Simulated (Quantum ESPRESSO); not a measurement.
# TiRh3 (P1) in Quantum ESPRESSO: real-space fields with BEEF-vdW

Aim: the real-space fields of TiRh3 with BEEF-vdW.

Program: Quantum ESPRESSO 7.5. These are calculated values, not measurements. Logs are shortened: lines on timing, memory, paths and dates and some standing lists are left out, and cuts for length are marked.

## 1. Starting point

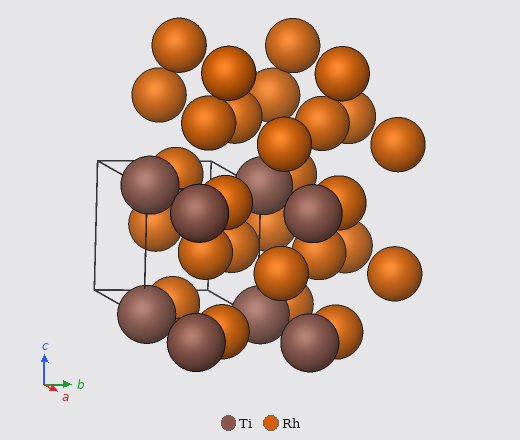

The structure, seen slightly off an axis (titanium brown, rhodium orange).

## 2. Real-space fields, BEEF-vdW

pw.in

```
&CONTROL
  calculation = 'scf'
  prefix = 'pwscf'
  outdir = './tmp'
  pseudo_dir = './pseudo'
  tprnfor = .true.
  tstress = .true.
  disk_io = 'low'
/
&SYSTEM
  ibrav = 0
  nat = 4
  ntyp = 2
  ecutwfc = 45
  ecutrho = 360
  nbnd = 39
  input_dft = 'beef-vdw'
  occupations = 'smearing'
  smearing = 'fd'
  degauss = 0.01469973
  nosym = .true.
  tot_charge = -0.1
/
&ELECTRONS
  conv_thr = 8d-10
  electron_maxstep = 120
  mixing_beta = 0.5
/
ATOMIC_SPECIES
Ti    47.8670 ti_pbesol_v1.4.uspp.F.UPF
Rh   102.9055 rh_pbesol_v1.4.uspp.F.UPF
CELL_PARAMETERS angstrom
   3.7997997900   -0.1868511400    0.1217727000
  -0.1868511400    3.6002563200   -0.2078315400
   0.1217727000   -0.2078315400    3.7763043100
ATOMIC_POSITIONS crystal
Ti     0.9678064500    0.0383560300    0.0215521200
Rh     0.0355010300    0.5113145700    0.5184638400
Rh     0.5109417800    0.9730981900    0.4588913400
Rh     0.4857507400    0.4772312100    0.0010926900
K_POINTS automatic
7 8 7 0 0 0
```

pp_density.in

```
&INPUTPP
  prefix = 'pwscf'
  outdir = './tmp'
  filplot = 'density.dat'
  plot_num = 0
/
&PLOT
  nfile = 1
  filepp(1) = 'density.dat'
  iflag = 3
  output_format = 6
  fileout = 'density.cube'
/
```

pp_potential.in

```
&INPUTPP
  prefix = 'pwscf'
  outdir = './tmp'
  filplot = 'potential.dat'
  plot_num = 11
/
&PLOT
  nfile = 1
  filepp(1) = 'potential.dat'
  iflag = 3
  output_format = 6
  fileout = 'potential.cube'
/
```

pp_potential_ks.in

```
&INPUTPP
  prefix = 'pwscf'
  outdir = './tmp'
  filplot = 'potential_ks.dat'
  plot_num = 1
/
&PLOT
  nfile = 1
  filepp(1) = 'potential_ks.dat'
  iflag = 3
  output_format = 6
  fileout = 'potential_ks.cube'
/
```

Potentials or basis: GBRV 1.5 PBEsol.

Run with:

```
$ OMP_NUM_THREADS=1 pw.x -in pw.in > pw.out
$ OMP_NUM_THREADS=1 pp.x -in pp_density.in > pp_density.out
$ OMP_NUM_THREADS=1 pp.x -in pp_potential.in > pp_potential.out
$ OMP_NUM_THREADS=1 pp.x -in pp_potential_ks.in > pp_potential_ks.out
```

pw.out:

```text
This program is part of the open-source Quantum ESPRESSO suite
     for quantum simulation of materials; please cite
         "P. Giannozzi et al., J. Phys.:Condens. Matter 21 395502 (2009);
         "P. Giannozzi et al., J. Phys.:Condens. Matter 29 465901 (2017);
         "P. Giannozzi et al., J. Chem. Phys. 152 154105 (2020);
     in publications or presentations arising from this work. More details at

     **************************************************************************
     Initializing libbeef V0.1.2 with the BEEF-vdW functional.
     Citation: Wellendorff et al., PRB 85, 235149 (2012).
     **************************************************************************

     IMPORTANT: XC functional enforced from input :
     Exchange-correlation= BEEF-VDW
                           (   1   4  43  14   2   0   0)
     Any further DFT definition will be discarded
     Please, verify this is what you really want

     G-vector sticks info
     --------------------
     sticks:   dense  smooth     PW     G-vecs:    dense   smooth      PW
     Sum        1405     701    213                39995    14137    2395

     Using Slab Decomposition

     bravais-lattice index     =            0
     lattice parameter (alat)  =       7.1929  a.u.
     unit-cell volume          =     346.3306 (a.u.)^3
     number of atoms/cell      =            4
     number of atomic types    =            2
     number of electrons       =        57.10
     number of Kohn-Sham states=           39
     kinetic-energy cutoff     =      45.0000  Ry
     charge density cutoff     =     360.0000  Ry
     scf convergence threshold =      8.0E-10
     mixing beta               =       0.5000
     number of iterations used =            8  plain     mixing
     Exchange-correlation= BEEF-VDW
                           (   1   4  43  14   2   0   0)

     celldm(1)=   7.192939  celldm(2)=   0.000000  celldm(3)=   0.000000
     celldm(4)=   0.000000  celldm(5)=   0.000000  celldm(6)=   0.000000

     crystal axes: (cart. coord. in units of alat)
               a(1) = (   0.998282  -0.049089   0.031992 )
               a(2) = (  -0.049089   0.945858  -0.054601 )
               a(3) = (   0.031992  -0.054601   0.992109 )

     reciprocal axes: (cart. coord. in units 2 pi/alat)
               b(1) = (  1.005152  0.050456 -0.029636 )
               b(2) = (  0.050456  1.063144  0.056884 )
               b(3) = ( -0.029636  0.056884  1.012040 )

     PseudoPot. # 1 for Ti read from file:
     ti_pbesol_v1.4.uspp.F.UPF
     Pseudo is Ultrasoft + core correction, Zval = 12.0
     Generated by new atomic code, or converted to UPF format
     Using radial grid of  851 points,  6 beta functions with:
                l(1) =   0
                l(2) =   0
                l(3) =   1
                l(4) =   1
                l(5) =   2
                l(6) =   2
     Q(r) pseudized with  6 coefficients,  rinner =    1.000   1.000   1.000
                                                       1.000   1.000

     PseudoPot. # 2 for Rh read from file:
     rh_pbesol_v1.4.uspp.F.UPF
     Pseudo is Ultrasoft + core correction, Zval = 15.0
     Generated by new atomic code, or converted to UPF format
     Using radial grid of  969 points,  7 beta functions with:
                l(1) =   0
                l(2) =   0
                l(3) =   1
                l(4) =   1
                l(5) =   2
                l(6) =   2
                l(7) =   2
     Q(r) pseudized with  8 coefficients,  rinner =    1.200   1.200   1.200
                                                       1.200   1.200

     atomic species   valence    mass     pseudopotential
     Ti               12.00    47.86700     Ti( 1.00)
     Rh               15.00   102.90550     Rh( 1.00)

     No symmetry found

   Cartesian axes

     site n.     atom                  positions (alat units)
         1        Ti     tau(   1) = (   0.9649503  -0.0124065   0.0502499  )
         2        Rh     tau(   2) = (   0.0269266   0.4535793   0.4875900  )
         3        Rh     tau(   3) = (   0.4769760   0.8702746   0.4184839  )
         4        Rh     tau(   4) = (   0.4615241   0.4274880  -0.0094333  )

     number of k points=   197  Fermi-Dirac smearing, width (Ry)=  0.0147

     Number of k-points >= 100: set verbosity='high' to print them.

     Dense  grid:    39995 G-vectors     FFT dimensions: (  45,  45,  45)

     Smooth grid:    14137 G-vectors     FFT dimensions: (  32,  30,  32)

     Check: negative core charge=   -0.000003

     Initial potential from superposition of free atoms

     starting charge      54.4997, renormalised to      57.1000

     negative rho (up, down):  1.668E-01 0.000E+00

     %%%%%%%%%%%%%%%%%%%%%%%%%%%%%%%%%%%%%%%%%%%%%%%%%%%%%%%%%%%%%%%%%%%%%%%%
     %                                                                      %
     % You are using vdW-DF, which was implemented by the Thonhauser group. %
     % Please cite the following two papers that made this development      %
     % possible and the two reviews that describe the various versions:     %
     %                                                                      %
     %   T. Thonhauser et al., PRL 115, 136402 (2015).                      %
     %   T. Thonhauser et al., PRB 76, 125112 (2007).                       %
     %   K. Berland et al., Rep. Prog. Phys. 78, 066501 (2015).             %
     %   D.C. Langreth et al., J. Phys.: Condens. Matter 21, 084203 (2009). %
     %                                                                      %
     % If you are calculating stress with vdW-DF, please also cite:         %
     %                                                                      %
     %   R. Sabatini et al., J. Phys.: Condens. Matter 24, 424209 (2012).   %
     %                                                                      %
     %%%%%%%%%%%%%%%%%%%%%%%%%%%%%%%%%%%%%%%%%%%%%%%%%%%%%%%%%%%%%%%%%%%%%%%%

     %%%%%%%%%%%%%%%%%%%%%%%%%%%%%%%%%%%%%%%%%%%%%%%%%%%%%%%%%%%%%%%%%%%%%%%%
     %                                                                      %
     %  vdW-DF NEWS:                                                        %
     %                                                                      %
     %  * vdW-DF3 is now available. DOI: 10.1021/acs.jctc.0c00471           %
     %    use with input_dft = 'vdW-DF3-opt1' or 'vdW-DF3-opt2'             %
     %                                                                      %
     %  * Unscreened and range-separated hybrid vdW-DF-cx functionals       %
     %    DOI: 10.1063/1.4986522 and 10.1088/1361-648X/ac2ad2               %
     %    use with input_dft = 'vdW-DF-cx0'    and 'vdW-DF-ahcx'            %
     %  * Unscreened and range-separated hybrid vdW-DF2-b86r functionals    %
     %    DOI: 10.1063/1.4986522 and DOI: 10.1103/PhysRevX.12.041003        %
     %    use with input_dft = 'vdW-DF2-br0' and 'vdW-DF2-ahbr'             %
     %                                                                      %
     %%%%%%%%%%%%%%%%%%%%%%%%%%%%%%%%%%%%%%%%%%%%%%%%%%%%%%%%%%%%%%%%%%%%%%%%

     Starting wfcs are   46 randomized atomic wfcs

     Self-consistent Calculation

     iteration #  1     ecut=    45.00 Ry     beta= 0.50
     Davidson diagonalization with overlap
     ethr =  1.00E-02,  avg # of iterations =  2.3

     negative rho (up, down):  1.792E-01 0.000E+00

     total energy              =    -627.65858357 Ry
     estimated scf accuracy    <      15.63343560 Ry

     iteration #  2     ecut=    45.00 Ry     beta= 0.50
     Davidson diagonalization with overlap
     ethr =  1.00E-02,  avg # of iterations =  3.3

     negative rho (up, down):  1.712E-01 0.000E+00

     total energy              =    -636.78269171 Ry
     estimated scf accuracy    <      25.42310506 Ry

     iteration #  3     ecut=    45.00 Ry     beta= 0.50
     Davidson diagonalization with overlap
     ethr =  1.00E-02,  avg # of iterations =  2.4

     negative rho (up, down):  1.703E-01 0.000E+00

     total energy              =    -638.15321589 Ry
     estimated scf accuracy    <       5.11738740 Ry

     iteration #  4     ecut=    45.00 Ry     beta= 0.50
     Davidson diagonalization with overlap
     ethr =  8.96E-03,  avg # of iterations =  1.0

     negative rho (up, down):  1.703E-01 0.000E+00

     total energy              =    -637.07318212 Ry
     estimated scf accuracy    <       3.99631482 Ry

     iteration #  5     ecut=    45.00 Ry     beta= 0.50
     Davidson diagonalization with overlap
     ethr =  7.00E-03,  avg # of iterations =  2.1

     negative rho (up, down):  1.704E-01 0.000E+00

     total energy              =    -636.85725288 Ry
     estimated scf accuracy    <       0.80736138 Ry

     iteration #  6     ecut=    45.00 Ry     beta= 0.50
     Davidson diagonalization with overlap
     ethr =  1.41E-03,  avg # of iterations =  2.7

     negative rho (up, down):  1.695E-01 0.000E+00

     total energy              =    -636.87263754 Ry
     estimated scf accuracy    <       6.96777535 Ry

     iteration #  7     ecut=    45.00 Ry     beta= 0.50
     Davidson diagonalization with overlap
     ethr =  1.41E-03,  avg # of iterations =  1.4

     negative rho (up, down):  1.693E-01 0.000E+00

     total energy              =    -637.09279343 Ry
     estimated scf accuracy    <       0.20443741 Ry

     iteration #  8     ecut=    45.00 Ry     beta= 0.50
     Davidson diagonalization with overlap
     ethr =  3.58E-04,  avg # of iterations =  2.0

     negative rho (up, down):  1.692E-01 0.000E+00

     total energy              =    -637.14876646 Ry
     estimated scf accuracy    <       0.26403779 Ry
[... 41 lines left out ...]
     negative rho (up, down):  1.697E-01 0.000E+00

     total energy              =    -637.14987315 Ry
     estimated scf accuracy    <       0.00015994 Ry

     iteration # 14     ecut=    45.00 Ry     beta= 0.50
     Davidson diagonalization with overlap
     ethr =  2.80E-07,  avg # of iterations =  1.2

     negative rho (up, down):  1.698E-01 0.000E+00

     total energy              =    -637.14989351 Ry
     estimated scf accuracy    <       0.00001433 Ry

     iteration # 15     ecut=    45.00 Ry     beta= 0.50
     Davidson diagonalization with overlap
     ethr =  2.51E-08,  avg # of iterations =  1.5

     negative rho (up, down):  1.698E-01 0.000E+00

     total energy              =    -637.14989557 Ry
     estimated scf accuracy    <       0.00000193 Ry

     iteration # 16     ecut=    45.00 Ry     beta= 0.50
     Davidson diagonalization with overlap
     ethr =  3.39E-09,  avg # of iterations =  1.1

     negative rho (up, down):  1.698E-01 0.000E+00

     total energy              =    -637.14989582 Ry
     estimated scf accuracy    <       0.00000016 Ry

     iteration # 17     ecut=    45.00 Ry     beta= 0.50
     Davidson diagonalization with overlap
     ethr =  2.75E-10,  avg # of iterations =  1.3

     negative rho (up, down):  1.698E-01 0.000E+00

     total energy              =    -637.14989584 Ry
     estimated scf accuracy    <       0.00000002 Ry

     iteration # 18     ecut=    45.00 Ry     beta= 0.50
     Davidson diagonalization with overlap
     ethr =  3.87E-11,  avg # of iterations =  1.2

     negative rho (up, down):  1.698E-01 0.000E+00

     End of self-consistent calculation

     Number of k-points >= 100: set verbosity='high' to print the bands.

     the Fermi energy is    21.8755 ev

!    total energy              =    -637.14989585 Ry
     estimated scf accuracy    <          4.0E-11 Ry
     smearing contrib. (-TS)   =      -0.03399330 Ry
     internal energy E=F+TS    =    -637.11590254 Ry

     The total energy is F=E-TS. E is the sum of the following terms:
     one-electron contribution =     -93.07665132 Ry
     hartree contribution      =      97.74407701 Ry
     xc contribution           =    -113.12707928 Ry
     ewald contribution        =    -528.65624895 Ry

     convergence has been achieved in  18 iterations

     negative rho (up, down):  1.698E-01 0.000E+00

     Forces acting on atoms (cartesian axes, Ry/au):

     atom    1 type  1   force =     0.02059303   -0.04770205   -0.06731920
     atom    2 type  2   force =    -0.10988906   -0.05779585    0.03410551
     atom    3 type  2   force =     0.03514924    0.13365460    0.11158752
     atom    4 type  2   force =     0.05414680   -0.02815670   -0.07837383

     Total force =     0.255399     Total SCF correction =     0.000007

     Computing stress (Cartesian axis) and pressure

     negative rho (up, down):  1.698E-01 0.000E+00
          total   stress  (Ry/bohr**3)                   (kbar)     P=      589.18
   0.00382346   0.00164404  -0.00098517          562.45      241.85     -144.92
   0.00164404   0.00435421   0.00164235          241.85      640.53      241.60
  -0.00098517   0.00164235   0.00383777         -144.92      241.60      564.55

=------------------------------------------------------------------------------=
   JOB DONE.
=------------------------------------------------------------------------------=
```

Wall time 5.5 min (1 thread of AMD EPYC 9R45 (Zen 5), shared host); peak memory 0.45 GiB.

What came out:

| Property | Result |
| --- | --- |
| Free energy | -8668.8660 eV |
| Pressure | 58.9 GPa |
| Largest force | 4.567 eV/Å |
| Band gap on the k mesh | none (metal or under the smearing width) |

Forces on the atoms (eV/Å):
```
Ti   0.529 -1.226 -1.731
Rh  -2.825 -1.486  0.877
Rh   0.904  3.436  2.869
Rh   1.392 -0.724 -2.015
```

Levels at points of the mesh, in eV from the Fermi level:
```csv
k point,band 27,band 28,band 29,band 30,band 31,band 32
"(0.00, 0.00, 0.00)",0.84,1.13,1.44,1.94,2.39,2.97
"(0.00, -0.50, 0.00)",-1.40,-0.84,-0.42,0.29,1.14,1.40
```

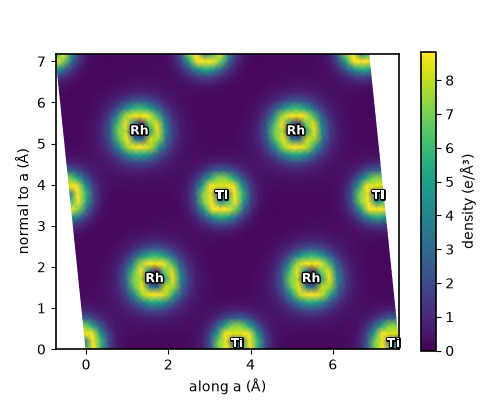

Electron density as the program wrote it (valence pseudo-density) in the ab plane at z = 0.001 (fractional), which holds Ti and Rh.

Caveat: the cell carries a net charge on a neutralising background, which shifts energy and pressure; the potentials were made for another functional, which shifts forces and pressure; so large a pressure means that the cell lies far from this level's equilibrium, or that cutoff or potentials fall short.
